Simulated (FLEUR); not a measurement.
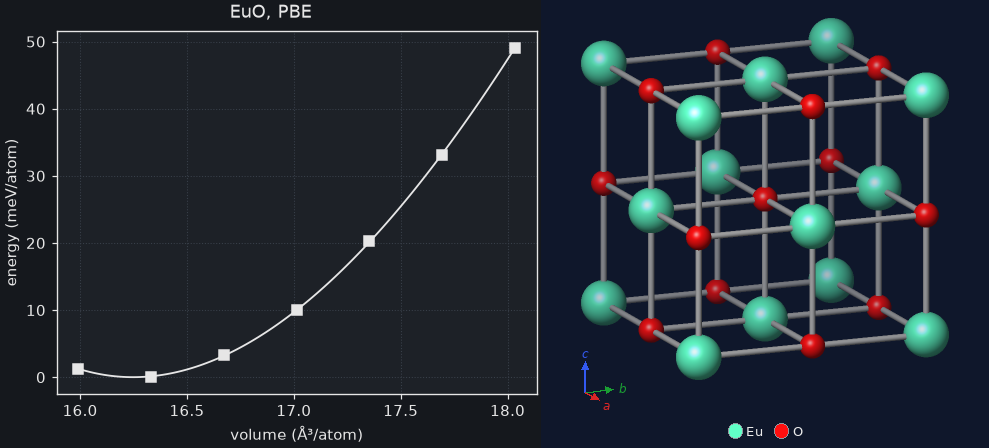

Plotted: energy against volume for EuO, space group Fm-3m (No. 225). The conventional cell is drawn beside the plot.

Cell as given: a = 3.637 Å, b = 3.637 Å, c = 3.637 Å, α = 60.00°, β = 60.00°, γ = 60.00°; 2 atoms.

Computed with FLEUR MaX-R8.1 (later development tree): all-electron LAPW DFT, collinear spins; energies at scaled volumes of the given cell, shape and fractions fixed, counted from the fit's minimum, third-order Birch-Murnaghan fit. Level: PBE, collinear spin.

- k mesh: 9×9×9
- occupations: Fermi–Dirac
- smearing width: 0.05 eV
- potentials: all electron
- program settings: basis FLAPW, kmax 4.19 1/bohr

This calculation gives: equilibrium volume 16.25 Å³/atom and bulk modulus 96.5 GPa.

Now Eu is replaced by Fe on all its sites, which gives FeO in the same structure. The second calculation uses k mesh 11×11×11. Predict the effect.

The equilibrium volume falls from 16.25 to 9.98 Å³/atom (−39 %) and the bulk modulus rises from 96.5 to 184.2 GPa (+91 %).

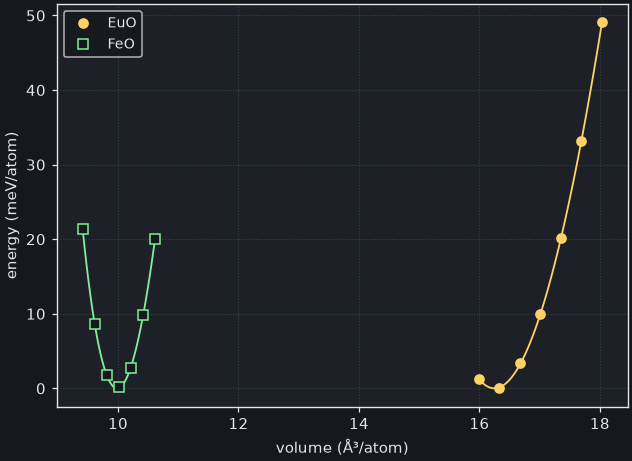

The two results together.

V0 and the bulk modulus come from third-order Birch–Murnaghan fits.
